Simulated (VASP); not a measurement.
**Electronic-structure run, with input and output: TiO2 (part 2 of 2)**

The same run, continued: TiO2 (6 atoms in the cell); Kohn-Sham DFT of a periodic cell, PBE, VASP PAW PBE potentials, recommended, release 54, no spin polarisation (VASP 6.6.1); cutoff 520 eV, 6×6×9 k-mesh, fermi-dirac of 0.05 eV. The structure derives from a Materials Project entry.

Geometry of the input (Å; fractional positions):
```
4.5998  0.0000  0.0000
0.0000  4.5998  0.0000
0.0000  0.0000  2.9592
Ti 0.0000  0.0000  0.5000
Ti 0.5000  0.5000  0.0000
O  0.3043  0.3043  0.5000
O  0.1957  0.8043  0.0000
O  0.8043  0.1957  0.0000
O  0.6957  0.6957  0.5000
```

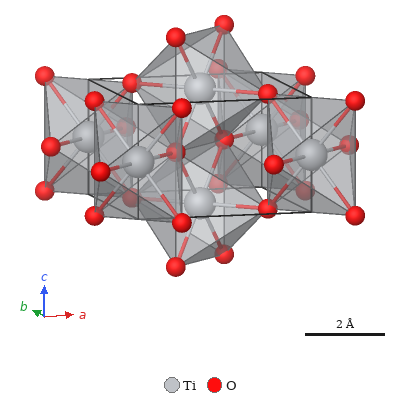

**Figure 1.** The input geometry (polyhedral view of the cell of the calculation, seen slightly off an axis; polyhedra are completed across the faces of the cell).

**Parts of OUTCAR, continued**
```
   k-points           NKPTS =     50   k-points in BZ     NKDIM =     50   number of bands    NBANDS=     28
   number of dos      NEDOS =    301   number of ions     NIONS =      6
   total plane-waves  NPLWV =  31104
   dimension x,y,z NGX =    36 NGY =   36 NGZ =   24
   dimension x,y,z NGXF=    72 NGYF=   72 NGZF=   48
   ions per type =               2   4
   NGX,Y,Z   is equivalent  to a cutoff of  13.01, 13.01, 13.48 a.u.
   NGXF,Y,Z  is equivalent  to a cutoff of  26.02, 26.02, 26.97 a.u.
 SYSTEM =  TiO2
   PREC   = accura    normal or accurate (medium, high low for compatibility)
   ISTART =      0    job   : 0-new  1-cont  2-samecut
   ICHARG =      2    charge: 1-file 2-atom 10-const
   ISPIN  =      1    spin polarized calculation?
   LNONCOLLINEAR =      F non collinear calculations
   LSORBIT =      F    spin-orbit coupling
   LASPH  =      T    aspherical Exc in radial PAW
   ENCUT  =  520.0 eV  38.22 Ry    6.18 a.u.   8.55  8.55  5.50*2*pi/ulx,y,z
   NELM   =     60;   NELMIN=  2; NELMDL= -5     # of ELM steps
   EDIFF  = 0.1E-05   stopping-criterion for ELM
   LREAL  =      F    real-space projection
   EDIFFG = 0.1E-04   stopping-criterion for IOM
   NSW    =      0    number of steps for IOM
   IBRION =     -1    ionic relax: 0-MD 1-quasi-New 2-CG
   NFREE  =      0    steps in history (QN), initial steepest desc. (CG)
   ISIF   =      2    stress and relaxation
   ISYM   =      2    0-nonsym 1-usesym 2-fastsym
   POTIM  = 0.5000    time-step for ionic-motion
   TEBEG  =    0.0;   TEEND  =   0.0 temperature during run
   PSTRESS=    0.0 pullay stress
   NELECT =      48.0000    total number of electrons
   NUPDOWN=      -1.0000    fix difference up-down
   EMIN   =  10.00;   EMAX   =-10.00  energy-range for DOS
   EFERMI =   0.00;   METHOD = LEGACY
   ISMEAR =    -1;   SIGMA  =   0.05  broadening in eV -4-tet -1-fermi 0-gaus
   EFERMI_NEDOS =   21; number of points for ismear=-14 and -15
   IALGO  =     38    algorithm
   IMIX   =      4    mixing-type and parameters
     AMIX     =   0.40;   BMIX     =  1.00
     AMIX_MAG =   1.60;   BMIX_MAG =  1.00
  volume/ion in A,a.u.               =      10.44        70.42
  Fermi-wavevector in a.u.,A,eV,Ry     =   1.498309  2.831394 30.544140  2.244931
  Thomas-Fermi vector in A             =   2.610085
   LORBIT       =      0    0 simple, 1 ext, 2 COOP (PROOUT), +10 PAW based schemes
   GGA     = PE    functional components
   LHFCALC =     F    Hartree Fock is set to
   AEXX    =    0.0000 exact exchange contribution
   IVDW    =     0    specifies the selected vdW correction
   LEPSILON=     F    determine dielectric tensor
   LRPA    =     F    only Hartree local field effects (RPA)
 non-spin polarized calculation
  energy-cutoff  :      520.00
  volume of cell :       62.61
 maximum number of plane-waves:      1720
 NGX is ok and might be reduce to    36
   NGX = 17   NGY = 17   NGZ = 11

 number of electron      48.0000021 magnetization

 Free energy of the ion-electron system (eV)
  ---------------------------------------------------
  ext. energy  EPLUGINS =         0.00000000
  ---------------------------------------------------
  free energy    TOTEN  =       -53.65236303 eV

  energy without entropy =      -53.65236303  energy(sigma->0) =      -53.65236303

 E-fermi :   5.7277     XC(G=0): -11.3977     alpha+bet :-13.7570

 val. band max:        4.8284101992   @ k =   0.0000   0.0000   0.0000
 cond. band min:       6.6672676654   @ k =   0.0000   0.0000   0.0000
 fundamental gap:      1.8388574662
 Fermi energy:         5.7276797297

 k-point     1 :       0.0000    0.0000    0.0000
  band No.  band energies     occupation
      1     -52.1127      2.00000
      2     -52.0958      2.00000
      3     -28.4173      2.00000
      4     -28.4173      2.00000
      5     -28.2544      2.00000
      6     -28.2544      2.00000
      7     -28.2127      2.00000
      8     -28.1796      2.00000
      9     -13.3722      2.00000
     10     -12.2088      2.00000
     11     -11.4862      2.00000
     12     -11.4862      2.00000
     13      -0.9328      2.00000
     14      -0.5120      2.00000
     15      -0.0808      2.00000
     16       1.0165      2.00000
     17       1.0165      2.00000
     18       2.2718      2.00000
     19       2.2718      2.00000
     20       2.8426      2.00000
     21       4.1185      2.00000
     22       4.3713      2.00000
     23       4.3713      2.00000
     24       4.8284      2.00000
     25       6.6673      0.00000
     26       6.9555      0.00000
     27       7.2015      0.00000
     28       7.2993      0.00000

 k-point     2 :       0.1667    0.0000    0.0000
  band No.  band energies     occupation
      1     -52.1115      2.00000
      2     -52.0969      2.00000
      3     -28.4086      2.00000
      4     -28.4077      2.00000
      5     -28.2650      2.00000
      6     -28.2642      2.00000
      7     -28.2105      2.00000
      8     -28.1818      2.00000
      9     -13.2756      2.00000
     10     -12.2139      2.00000
     11     -11.5815      2.00000
     12     -11.5232      2.00000
     13      -0.7536      2.00000
     14      -0.4006      2.00000
     15       0.0987      2.00000
     16       1.0276      2.00000
     17       1.0356      2.00000
     18       2.1003      2.00000
     19       2.2240      2.00000
     20       2.8564      2.00000
     21       3.8813      2.00000
     22       3.9413      2.00000
     23       4.1512      2.00000
     24       4.7281      2.00000
     25       6.8180      0.00000
     26       7.1485      0.00000
     27       7.4012      0.00000
     28       7.4229      0.00000

 k-point     3 :       0.3333    0.0000    0.0000
  band No.  band energies     occupation
      1     -52.1084      2.00000
      2     -52.1000      2.00000
      3     -28.3853      2.00000
      4     -28.3831      2.00000
      5     -28.2917      2.00000
      6     -28.2895      2.00000
      7     -28.2044      2.00000
      8     -28.1878      2.00000
      9     -13.0070      2.00000
     10     -12.3177      2.00000
     11     -11.7316      2.00000
     12     -11.6167      2.00000
     13      -0.3640      2.00000
     14      -0.1534      2.00000
     15       0.6787      2.00000
     16       1.0545      2.00000
     17       1.0692      2.00000
     18       1.7677      2.00000
     19       1.9980      2.00000
     20       2.8256      2.00000
     21       2.9444      2.00000
     22       3.5545      2.00000
     23       3.9366      2.00000
     24       4.4275      2.00000
     25       7.1096      0.00000
     26       7.3616      0.00000
     27       7.6560      0.00000
     28       7.7377      0.00000

 k-point     4 :       0.5000    0.0000    0.0000
  band No.  band energies     occupation
      1     -52.1042      2.00000
      2     -52.1042      2.00000
      3     -28.3647      2.00000
      4     -28.3647      2.00000
      5     -28.3111      2.00000
      6     -28.3111      2.00000
      7     -28.1961      2.00000
      8     -28.1961      2.00000
      9     -12.6374      2.00000
     10     -12.6374      2.00000
     11     -11.7184      2.00000
     12     -11.7184      2.00000
     13      -0.0770      2.00000
     14      -0.0770      2.00000
     15       1.0768      2.00000
     16       1.0768      2.00000
     17       1.5880      2.00000
     18       1.5880      2.00000
     19       1.7668      2.00000
     20       1.7668      2.00000
     21       3.1802      2.00000
     22       3.1802      2.00000
     23       4.0849      2.00000
     24       4.0849      2.00000
     25       7.3318      0.00000
     26       7.3318      0.00000
     27       7.8241      0.00000
     28       7.8241      0.00000

 k-point     5 :       0.1667    0.1667    0.0000
  band No.  band energies     occupation
      1     -52.1106      2.00000
      2     -52.0979      2.00000
      3     -28.4204      2.00000
      4     -28.3818      2.00000
      5     -28.2924      2.00000
      6     -28.2526      2.00000
      7     -28.2085      2.00000
      8     -28.1837      2.00000
      9     -13.1939      2.00000
     10     -12.2329      2.00000
     11     -11.6735      2.00000
     12     -11.5197      2.00000
     13      -0.7553      2.00000
     14      -0.1864      2.00000
     15       0.2569      2.00000
     16       0.9989      2.00000
     17       1.0721      2.00000
     18       1.8717      2.00000
     19       2.3258      2.00000
     20       2.8837      2.00000
     21       3.5419      2.00000
     22       3.8461      2.00000
     23       4.0304      2.00000
     24       4.6504      2.00000
     25       6.7419      0.00000
     26       7.3044      0.00000
     27       7.3078      0.00000
     28       7.5892      0.00000

 [... the levels of 18 k-points are left out ...]

 k-point    24 :       0.5000    0.0000    0.2222
  band No.  band energies     occupation
      1     -52.0878      2.00000
      2     -52.0878      2.00000
      3     -28.4026      2.00000
      4     -28.4026      2.00000
      5     -28.3193      2.00000
      6     -28.3193      2.00000
      7     -28.2794      2.00000
      8     -28.2794      2.00000
      9     -12.3313      2.00000
     10     -12.3313      2.00000
     11     -11.8409      2.00000
     12     -11.8409      2.00000
     13       0.4089      2.00000
     14       0.4089      2.00000
     15       0.6599      2.00000
     16       0.6599      2.00000
     17       1.3086      2.00000
     18       1.3086      2.00000
     19       2.0957      2.00000
     20       2.0957      2.00000
     21       2.7779      2.00000
     22       2.7779      2.00000
     23       4.0387      2.00000
     24       4.0387      2.00000
     25       7.4257      0.00000
     26       7.4257      0.00000
     27       7.9519      0.00000
     28       7.9519      0.00000

 [... further k-points ...]

------------------------ aborting loop because EDIFF is reached ----------------------------------------

  FORCE on cell =-STRESS in cart. coord.  units (eV):
  Direction    XX          YY          ZZ          XY          YZ          ZX
  --------------------------------------------------------------------------------------
  -------------------------------------------------------------------------------------
  Total        2.0023881      2.0023881      1.7999455      0.0000000      0.0000000      0.0000000
  in kB       51.2386395     51.2386395     46.0583836      0.0000000      0.0000000      0.0000000
  external PRESSURE =      49.5118875 kB  Pullay stress =       0.0000000 kB

 VOLUME and BASIS-vectors are now :
 -----------------------------------------------------------------------------
  energy-cutoff  :      520.00
  volume of cell :       62.61
      direct lattice vectors                 reciprocal lattice vectors
     4.599837324  0.000000000  0.000000000     0.217398993  0.000000000  0.000000000
     0.000000000  4.599837324  0.000000000     0.000000000  0.217398993  0.000000000
     0.000000000  0.000000000  2.959213560     0.000000000  0.000000000  0.337927622

 POSITION                                       TOTAL-FORCE (eV/Angst)
 -----------------------------------------------------------------------------------
      0.00000      0.00000      1.47961         0.000000      0.000000      0.000000
      2.29992      2.29992      0.00000         0.000000      0.000000      0.000000
      1.39983      1.39983      1.47961        -0.014872     -0.014872     -0.000000
      0.90009      3.69975      0.00000         0.014872     -0.014872      0.000000
      3.69975      0.90009      0.00000        -0.014872      0.014872      0.000000
      3.20001      3.20001      1.47961         0.014872      0.014872      0.000000
 -----------------------------------------------------------------------------------
    total drift:                                0.000000      0.000000      0.000000

  FREE ENERGIE OF THE ION-ELECTRON SYSTEM (eV)
  ---------------------------------------------------
  free  energy   TOTEN  =       -53.6523630316 eV

  energy  without entropy=      -53.6523630311  energy(sigma->0) =      -53.65236303
```

**CONTCAR**
```
TiO2
   1.00000000000000
     4.5998373239000001    0.0000000000000000    0.0000000000000000
     0.0000000000000000    4.5998373239000001    0.0000000000000000
     0.0000000000000000    0.0000000000000000    2.9592135599999998
  Ti              O
     2     4
Direct
     0.0000000000000000    0.0000000000000000    0.5000000000000000
     0.5000000000000000    0.5000000000000000    0.0000000000000000
     0.3043213199999997    0.3043213199999997    0.5000000000000000
     0.1956786800000003    0.8043213199999997    0.0000000000000000
     0.8043213199999997    0.1956786800000003    0.0000000000000000
     0.6956786800000003    0.6956786800000003    0.5000000000000000

  0.00000000E+00  0.00000000E+00  0.00000000E+00
  0.00000000E+00  0.00000000E+00  0.00000000E+00
  0.00000000E+00  0.00000000E+00  0.00000000E+00
  0.00000000E+00  0.00000000E+00  0.00000000E+00
  0.00000000E+00  0.00000000E+00  0.00000000E+00
  0.00000000E+00  0.00000000E+00  0.00000000E+00
```

Launch command: `mpirun -np 1 vasp_std > vasp.out`.
